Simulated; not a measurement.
System: CdCl$_{2}$.

Input

```
crystal:
  lattice:
    - [1.8857032593, 1.0887112844, 5.7011911527]
    - [-1.8857032593, 1.0887112844, 5.7011911527]
    - [0.0, -2.1774225687, 5.7011911527]
  atoms:
    - { symbol: Cd, position: [0.0, 0.0, 0.0] }
    - { symbol: Cl, position: [0.75, 0.75, 0.75] }
    - { symbol: Cl, position: [0.25, 0.25, 0.25] }
hamiltonian:
  xc: pbe
  pseudopotentials: { kind: paw }
kpoints:
  mp_grid: { grid: [8, 8, 8] }
scf:
  occupations: { method: fermi_dirac, width: 0.05 }
output:
  forces: true
  stress: true
  eigenvalues: true
  write_density: true
  write_potential: true
  elf: true
  volumetric_format: npy
```

Command:

```sh
dft run input.yaml --threads 2 --pin off --max-ram 5120MiB --backend cpu --events-out ev --progress --plain --runs-dir out
```

Below, planes, directions and counts refer to the conventional cell (a = 3.77 Å, b = 3.77 Å, c = 17.10 Å, α = 90.00°, β = 90.00°, γ = 120.00°).

Space group R-3m; not relaxed (largest force 0.3 eV/Å); computed pressure about 5 GPa in this cell.

These are results of an electronic-structure code, Kohn-Sham DFT of a periodic cell, PBE, built-in PAW, not measurements.

Q: Predict the valence pseudo-density and electron localisation function between the atoms.

A: Cd–Cl (2.60 Å): ρ is about 0.33 e/Å³ halfway; the ELF peaks at about 0.85 in the valence shell of Cl, 0.7 Å from its nucleus, and drops to about 0.10 between the two atoms; no localised pair shows between them.

Q: Does the calculation make it a metal, or give it a gap?

A: It is gapped, with a Kohn–Sham gap of 3.7 eV at the computed k-points (the band edges may lie off the mesh, which would make the gap smaller).

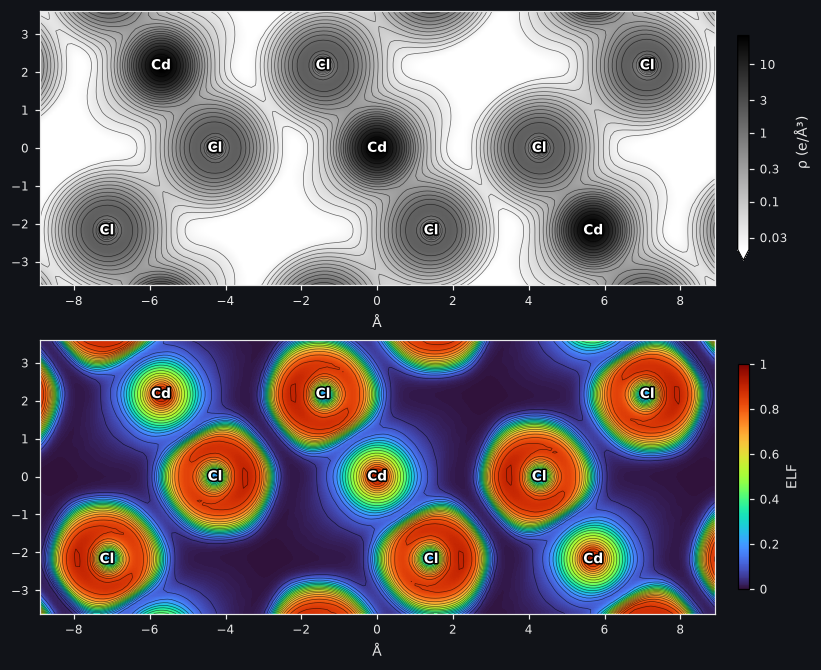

Computed valence pseudo-density and electron localisation function on the (110) plane of the conventional cell, in this order. 

The density is the valence pseudo-density of a PAW calculation; it isn't the true density close to the nuclei.

Timing: the PBE single point behind this (3 atoms in its input) took 3.9 s on 2 threads of Intel Xeon at 2.7 GHz, with a peak memory of 0.41 GiB. The host was shared with other jobs. The program was a development build.
